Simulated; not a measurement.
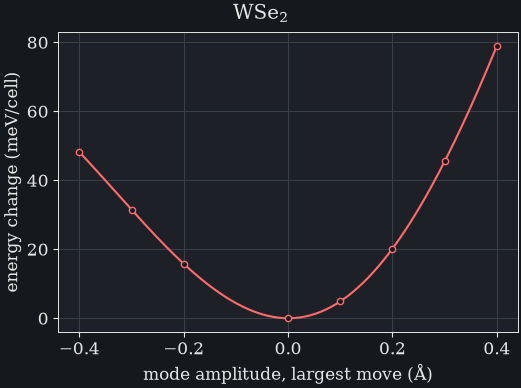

**Figure.** Energy change against mode amplitude for WSe₂, space group P6_3/mmc (No. 194).

The energy rises on both sides of the starting structure, which is therefore the lowest of these points. The energy change is 48.2 meV/cell at mode amplitude −0.4 Å and 79.0 meV/cell at 0.4 Å; the lowest computed point is at mode amplitude 0.0 Å (0.0 meV/cell). The harmonic force constant k (E = k x²/2 near the start) is 0.934 eV/Å². The phonon wavenumber is 19.3 cm⁻¹.

Calculation: a normal mode of the cell frozen into a crystal at growing amplitude, by plane-wave density functional theory with PAW datasets, free energies less that of the undisturbed cell; scalar-relativistic. Level: PBEsol, no spin polarisation.

| setting | value |
| --- | --- |
| wave cutoff | 420 eV |
| k mesh | 12×12×2 |
| occupations | Gaussian |
| smearing width | 0.05 eV |
| k shift | (0, 0, 0) (mesh steps) |
| start | relaxed |

Structure:
```
CELL_PARAMETERS angstrom
3.27115 0.00000 0.00000
-1.63558 2.83290 0.00000
0.00000 0.00000 13.22067
ATOMIC_POSITIONS crystal
W 0.33333 0.66667 0.25000
W 0.66667 0.33333 0.75000
Se 0.33333 0.66667 0.62339
Se 0.66667 0.33333 0.12339
Se 0.33333 0.66667 0.87661
Se 0.66667 0.33333 0.37661
```

Displacement pattern for amplitude 1 (x, y, z for each atom, in the order of the cell):
```json
{"atom": "W1", "x": "0.71", "y": "0.71", "z": "0.00"}
{"atom": "W2", "x": "-0.71", "y": "-0.71", "z": "0.00"}
{"atom": "Se3", "x": "-0.71", "y": "-0.71", "z": "0.00"}
{"atom": "Se4", "x": "0.71", "y": "0.71", "z": "0.00"}
{"atom": "Se5", "x": "-0.71", "y": "-0.71", "z": "0.00"}
{"atom": "Se6", "x": "0.71", "y": "0.71", "z": "0.00"}
```

Cost: 8 of the runs behind this (PBEsol single point; inputs of 6 atoms) took 12 to 42 s of wall time each (median 29 s), on 2 threads of Arm Neoverse V1. Launch command: `dft run input.yaml --threads 2 --pin off --max-ram 5120MiB --backend cpu --events-out ev --progress --plain --runs-dir out`. The hosts were shared with other jobs. The program was a development build.
